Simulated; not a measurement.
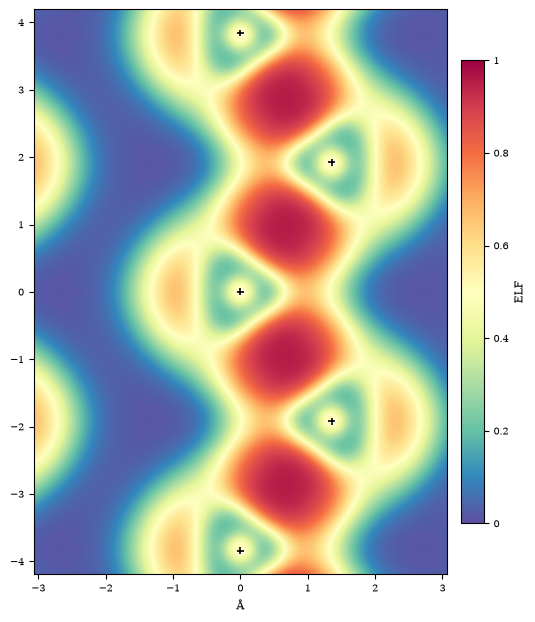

The electron localisation function on a plane through atoms (crosses mark nuclei in the plane).

Computed with an electronic-structure code, DFT PBEsol, scalar-relativistic, plane waves, PAW.

Candidates:
A. AlCu₃, a = 4.18 Å, b = 5.12 Å, c = 4.47 Å, α = 90.00°, β = 90.00°, γ = 90.00°. Space group Pmmn; a cell that goes back to a database of computed crystals (as listed there, or changed since), not necessarily the ambient phase; computed without spin polarisation.
B. Si₃₂C (cell with a defect), a = 9.41 Å, b = 9.41 Å, c = 9.41 Å, α = 109.47°, β = 109.47°, γ = 109.47°. 
C. Si, a = 5.43 Å, b = 5.43 Å, c = 5.43 Å, α = 90.00°, β = 90.00°, γ = 90.00°. Space group Fd-3m; a cell that goes back to a database of computed crystals (as listed there, or changed since), not necessarily the ambient phase.

> Which system is this?

Candidate C: Si on the (011) plane of the conventional cell, which holds Si. Si–Si (2.35 Å): the ELF peaks at about 0.95 between the atoms; localised, covalent bonding.

Timing: 3 timed runs behind this (inputs of 2 to 33 atoms) took 1.1 s to 6 min of wall time each, on 2 to 4 threads of various Arm Neoverse and Intel Xeon processors. The hosts were shared, so the times are rough. The program was a development build.
